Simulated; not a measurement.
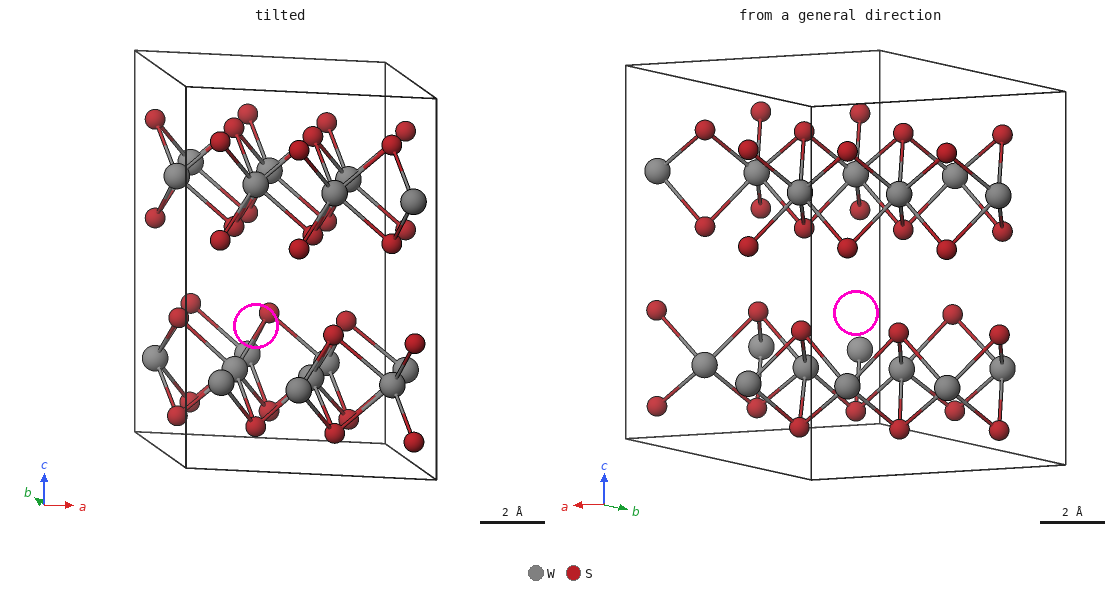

Ball-and-stick drawing of the structure, looking slightly off an axis and from a general direction. The supercell is drawn as a box. The host is WS2, in a cell of 42 sites, and the cell carries a charge of +1. A ring marks the defect's site.

Where does the cell differ from the host, and how?

A sulfur vacancy. Around the empty site lie three W at about 2.4 Å.

All computed values are from DFT PBE+D3(BJ), scalar-relativistic, plane waves, PAW. Settings: E_cut = 420 eV, the zone sampled with 2×2×2 points, Gaussian smearing of 0.01 eV, collinear spins.

Is a magnetic moment found?

No net moment in this solution; with an odd number of electrons that comes from partly filled bands.

The atoms were relaxed in the host's cell with the program, DFT PBE+D3(BJ), scalar-relativistic, plane waves, PAW.

The PBE+D3(BJ) relaxation behind this (41 atoms in its input) needed 1.8 min of wall time on 4 threads of Arm Neoverse V1, with a peak memory of 3.4 GiB. The machine was shared, so the time is rough. The program was a development build.
